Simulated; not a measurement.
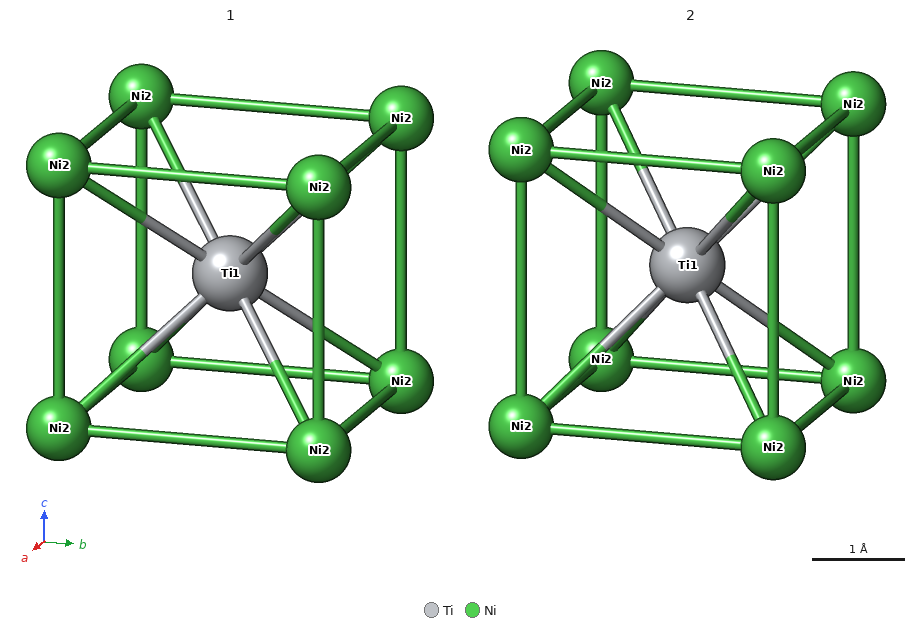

Two geometries of crystalline TiNi (set up in Pm-3m): one is the relaxed structure, the other was perturbed away from it. The picture is a ball-and-stick view of the cell of the calculation, seen slightly off an axis.

Computed with DFT PBEsol, scalar-relativistic, plane waves, PAW. Settings: plane-wave cutoff 420 eV; k-point mesh 18 × 18 × 18; occupations gaussian; smearing width 0.1 eV; no spin polarisation.

**Which one is perturbed?**

Structure 2 is the perturbed one. Biaxial strain in the a–b plane, −3.0 %, is applied. The c axis and the atoms are relaxed. The drawn cell changes as follows: a = b 2.971 → 2.882 Å (−3.0 %), c 2.971 → 3.126 Å (+5.2 %); the volume changes by −1.0 %. No atom moves by more than 0.005 Å relative to the cell. Some distances before and after: Ti–Ti 2.971 → 2.882 to 3.126 Å, Ni–Ni 2.971 → 2.882 to 3.126 Å, Ni–Ti 2.573 → 2.568 Å. The space group (tolerance 0.01 Å) goes from Pm-3m (No. 221) to P4/mmm (No. 123). Energy change: +5.2 meV per atom. Pressure: −0.1 GPa before, 1.4 GPa after. The principal stresses (compression positive) are 0.0 GPa along c and 2.2 GPa across it.

Limits of the set-up: an element that often carries a moment was run without spin polarisation.

Wall times with 2 atoms in the input, where recorded: PBEsol single point, 4 s; PBEsol cell relaxation, 83 s. They ran on one thread of Arm Neoverse V2. The times give a sense of scale, and aren't a controlled comparison. The hosts were shared with other jobs. The program was a development build.
